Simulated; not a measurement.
Run report: Zn, single-point calculation

Zn (Fm-3m, 4 atoms in the cell), computed with DFT, LDA, plane waves, PAW, no spin polarisation.

The structure derives from an entry of the Crystallography Open Database.

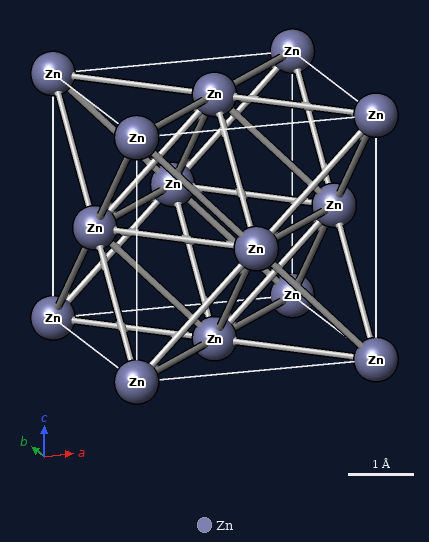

**Figure 1.** The input geometry (ball-and-stick view of the cell of the calculation, seen slightly off an axis). Near neighbours in the crystal (not all of them lie inside the picture): Zn has 12 Zn at 2.78 Å.

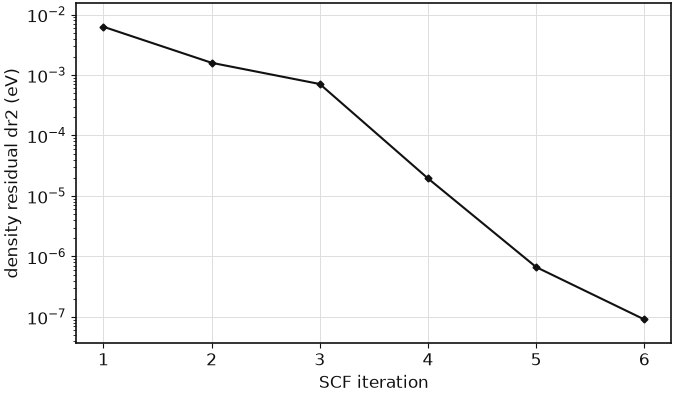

**Figure 2.** Convergence of the self-consistent field: density residual dr2 against the SCF iteration. The residual falls at every step.

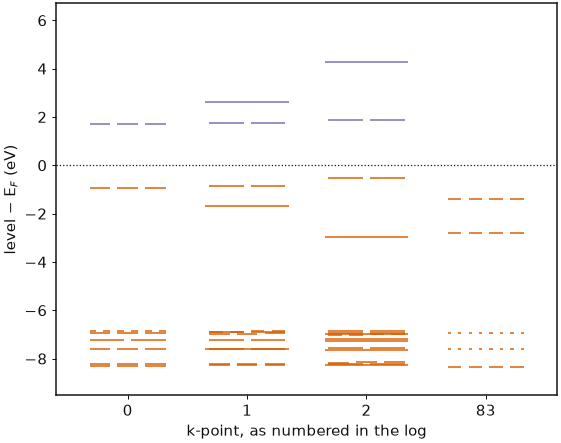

**Figure 3.** Kohn–Sham levels near the Fermi level (dotted) at the few k-points that the log prints; levels within 0.02 eV of each other stand side by side. The system is metallic on the full mesh.

The input that produced these results follows, with the program's output.

### The input
```yaml
crystal:
  lattice:
    - [3.9282984913, 0.0, 0.0]
    - [0.0, -3.9282984913, 0.0]
    - [0.0, 0.0, -3.9282984913]
  atoms:
    - { symbol: Zn, position: [0.0, 0.5, 0.5] }
    - { symbol: Zn, position: [0.5, 0.0, 0.5] }
    - { symbol: Zn, position: [0.5, 0.5, 0.0] }
    - { symbol: Zn, position: [0.0, 0.0, 0.0] }
kpoints:
  mp_grid: { grid: [12, 12, 12] }
hamiltonian:
  xc: lda
scf:
  occupations: { method: gaussian, width: 0.1 }
output:
  forces: true
  eigenvalues: true
  stress: true
```

Launched with:
```bash
dft run input.yaml --threads 1 --pin off --max-ram 2560MiB --backend cpu --events-out ev --progress --plain --runs-dir out
```

### The program's output
```
Engine: dft, aarch64-unknown-linux-gnu
Pseudopotentials: kind: paw
Pseudopotential: Zn, paw, valence charge 12, recommended cutoff 420 eV (normal), Zn.paw
Functional definition: SPW92
  exchange = slater_x
  correlation = pw_c
Crystal: 4 atoms, lattice volume = 60.620 Å³
Basis set: ecut = 420 eV, 1213 PW (Γ)
Bands: 29, of which v1, the nominal top of the filled ones, is band 24 counted from 1 (23 counted from 0)
Symmetry: 192 space group operations
Space group: Fm-3m (ITA 225), of the structure as read, at distance tolerance 3.9e-5 Å
k-points: 84 of 1728
Non-local potential: Zn, projectors of the file, l = 0: 2, l = 1: 2, l = 2: 3, l = 3: 1
PAW form: soft (Blöchl's): semilocal exchange-correlation on the pseudo side does not see the compensation charge
PAW frozen core: Zn, regenerated for the run's functional, and the local potential with it (the file was generated under x = pbe(κ = 0.804, μ = 0.2195149727645171), c = pbe(β = 0.06672455060314922))
PAW one-centre angular grid: Zn, 590 points (default); XC on 64 Gauss nodes
Initial density: superposition of atomic densities (neutral atoms: chi_scale 0, normalization atom), corrected by the library's trained network
Initial wavefunctions: pseudopotential atomic-orbital guess
Functional: x = slater, c = lda
SCF iter   1: F=—  HF=-12984.720951 eV  |F-HF|=—  |Δ(HF+E_count)|=         —  Δρ=5.55e-3  dr2=6.27e-3  ethr=1.77e-3  ⟨swp⟩=5.7  Hψ=9834  notcnv=0
preconditioner: auto → Kerker (q_TF=auto, 2.624 Å⁻¹)  [metal: Δε(μ)=0.011 eV  Ē_g=10.818 eV  σ=0.100 eV  W_gap=0.06  n_scr=18 (ndim 8)  ℏωp=33.0 eV  f_vac=0.000  D(μ)=1.25/eV (n_scr^D=6)]
SCF iter   2: F=—  HF=-12984.720933 eV  |F-HF|=—  |Δ(HF+E_count)|=   1.79e-5  Δρ=2.05e-3  dr2=1.59e-3  ethr=1.31e-5  ⟨swp⟩=2.0  Hψ=4874  notcnv=0
SCF iter   3: F=—  HF=-12984.720709 eV  |F-HF|=—  |Δ(HF+E_count)|=   2.24e-4  Δρ=1.72e-3  dr2=7.09e-4  ethr=3.31e-6  ⟨swp⟩=2.0  Hψ=4031  notcnv=0
SCF iter   4: F=—  HF=-12984.720635 eV  |F-HF|=—  |Δ(HF+E_count)|=   7.43e-5  Δρ=1.96e-4  dr2=1.95e-5  ethr=1.48e-6  ⟨swp⟩=2.0  Hψ=4096  notcnv=0
SCF iter   5: F=—  HF=-12984.720627 eV  |F-HF|=—  |Δ(HF+E_count)|=   7.41e-6  Δρ=4.89e-5  dr2=6.67e-7  ethr=4.06e-8  ⟨swp⟩=2.1  Hψ=4378  notcnv=0
SCF iter   6: F=-12984.720628 eV  HF=-12984.720628 eV  |F-HF|=1.70e-8  |Δ(HF+E_count)|=   1.36e-7  Δρ=1.49e-5  dr2=9.08e-8  ethr=2.08e-10  ⟨swp⟩=6.8  Hψ=11831  notcnv=0
SCF 1 converged in 6 iterations: F = -12984.720628 eV  dr2 = 9.08e-8
  greatest PAW one-centre occupation: 0.982 electrons in one spin orbital (limit 2), on the Zn atom at site 3 (counted from 0), in its partial waves of l = 2
SCF converged after 6 iterations
Free energy (F): -12984.720628 eV
Harris-Foulkes:  -12984.720628 eV  (|F-HF|=1.70e-8)
Internal energy: -12984.714374 eV  (E = F + TS)
E sigma→0 (E₀):  -12984.717501 eV
Entropy (-TS):   -0.006253 eV (-1.563 meV/atom)
Fermi energy:    10.593670 eV
--- Per-component energies (eV) ---
  E_band       = 177.583848
  E_kinetic    = 525.707801
  E_local      = -6133.618559  (includes V_loc(G=0)·N_el)
  E_nonlocal   = 2454.350202
  E_hartree    = 2560.453398
  E_xc         = -543.624558
  E_vxc        = -215.849649  (∫ρ·V_xc dr)
  E_paw        = -7013.978791  (= ΣΔE_a)
  E_vpaw       = -1573.933411  (= ΣTr[D̂ρ^β])
  E_aug_tail   = -0.001499  (compensation charges beyond the density's cutoff)
  E_ewald      = -4840.230932
  E_core_change = 6.228565  (= ΣΔE_core)
  E_smearing   = -0.006253  (= −TS)
  E_closure    = -0.000000  (closes the sum)
  Σ components = -12984.720628   (vs F -12984.720628, Δ=0.00e0)
--- Forces (eV/Å), atoms counted from 1 ---
  atom   1  Zn    -0.00000000    -0.00000000    -0.00000000
  atom   2  Zn     0.00000000    -0.00000000    -0.00000000
  atom   3  Zn     0.00000000     0.00000000     0.00000000
  atom   4  Zn    -0.00000000     0.00000000    -0.00000000
  max |Σ_I F_I| component: 6.84e-30 eV/Å
--- Stress (GPa, compression-positive) ---
       -8.380108       0.000000       0.000000
        0.000000      -8.380108      -0.000000
       -0.000000      -0.000000      -8.380108
  P = ⅓ Tr σ = -8.3801 GPa (-83.801 kbar)
--- Band table (eV; the first three rows and the last of 84) ---
  k-point 0: bands = ["0.2780", "2.3050", "2.3050", "2.3050", "2.3777", "2.3777", "2.3777", "2.9884", "2.9884", "2.9884", "3.3728", "3.3728", "3.6460", "3.6460", "3.6460", "3.7318", "3.7318", "3.7318", "3.7318", "3.7318", "3.7318", "9.6521", "9.6521", "9.6521", "12.3189", "12.3189", "12.3189", "18.9633", "18.9633"]
  k-point 1: bands = ["0.3481", "2.3168", "2.3238", "2.3238", "2.3880", "2.3924", "2.3924", "2.9779", "2.9990", "2.9990", "3.3631", "3.3774", "3.6337", "3.6337", "3.6413", "3.6929", "3.6929", "3.7166", "3.7166", "3.7319", "3.7319", "8.9020", "9.7589", "9.7589", "12.3616", "12.3616", "13.1985", "18.4296", "18.4296"]
  k-point 2: bands = ["0.5565", "2.3498", "2.3775", "2.3775", "2.4182", "2.4363", "2.4363", "2.9472", "3.0303", "3.0303", "3.3362", "3.3909", "3.5849", "3.5849", "3.5980", "3.5980", "3.6275", "3.6725", "3.6725", "3.7319", "3.7319", "7.6267", "10.0701", "10.0701", "12.4905", "12.4905", "14.8629", "17.3428", "17.3428"]
  k-point 83: bands = ["2.2552", "2.2552", "2.2552", "2.2552", "2.9848", "2.9848", "2.9848", "2.9848", "2.9848", "2.9848", "2.9848", "2.9848", "3.6597", "3.6597", "3.6597", "3.6597", "3.6597", "3.6597", "3.6597", "3.6597", "7.7773", "7.7773", "7.7773", "7.7773", "9.2084", "9.2084", "9.2084", "9.2084", "25.6801"]
```

### Summary

| quantity | value |
| --- | --- |
| outcome | converged |
| space group (tolerance 0.01 Å) | Fm-3m (225) |
| electrons treated | 48 |
| free energy | −12984.7206 eV |
| Fermi energy | 10.594 eV |
| gap on the k-point mesh | none (metallic) |
| pressure | −8.38 GPa |
| largest force (length of the vector) | under 0.001 eV/Å |
| hardware | 1 thread of Arm Neoverse V2, 240 GiB of memory available, shared host |
| wall time | 8.3 s |
| peak memory | 0.44 GiB |

### Remarks

Settings noted for this run: hamiltonian.xc set to lda (from pbe); basis.ecutwfc removed. The cell is under a tension of 8.4 GPa at this level, so it is not at its volume of zero pressure.
